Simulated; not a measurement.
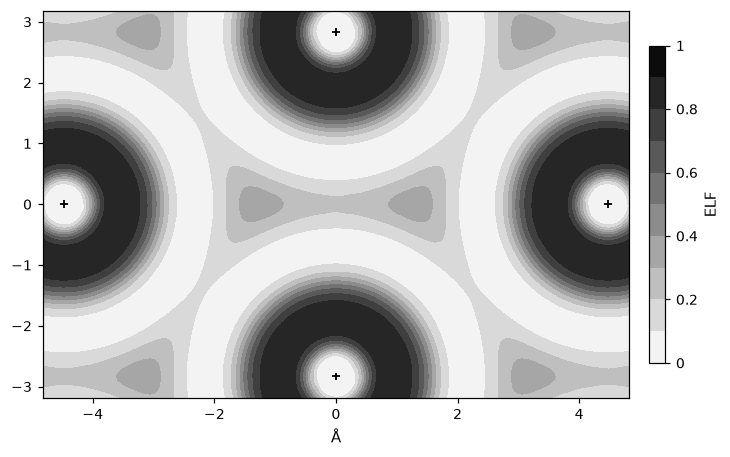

The electron localisation function on a plane through atoms (crosses mark nuclei in the plane).

Level of theory: DFT PBEsol, scalar-relativistic, plane waves, PAW.

Candidates:
A. Ge, a = 4.13 Å, b = 4.13 Å, c = 5.59 Å, α = 90.00°, β = 90.00°, γ = 90.00°. Space group I4₁/amd; changed on purpose from its base cell (strain +0.030 along x and y, -0.015 along z, atoms carried along); computed pressure about −3 GPa in this cell.
B. AlRu, a = 2.98 Å, b = 2.98 Å, c = 2.98 Å, α = 90.00°, β = 90.00°, γ = 90.00°. Space group Pm-3m; a cell that goes back to a database of computed crystals (as listed there, or changed since), not necessarily the ambient phase; computed without spin polarisation.
C. Cs, a = 8.95 Å, b = 8.95 Å, c = 5.29 Å, α = 32.34°, β = 90.00°, γ = 90.00°. Space group I4/mmm; a structure from a database of computed crystals, not necessarily the ambient phase; changed on purpose from its base cell (band edges of the strained film's bulk).

> Which system is this?

Candidate C: Cs on the (100) plane of the calculation cell, which holds Cs. Cs–Cs (5.29 Å): the ELF is about 0.10 at the midpoint (no localised pair shows between them). Cs–Cs (5.67 Å): the ELF is about 0.20 at the midpoint (no shared electron pair shows on this line).

Wall-clock times with 2 atoms in the input: PBEsol cell relaxation, 3.3 s on 4 threads; PBEsol single point (2 runs), 2 to 16 s each on 2 to 8 threads. They ran on Arm Neoverse V1 or Arm Neoverse V2. This isn't a like-for-like benchmark. The hosts were shared, so the times are rough. The program was a development build.
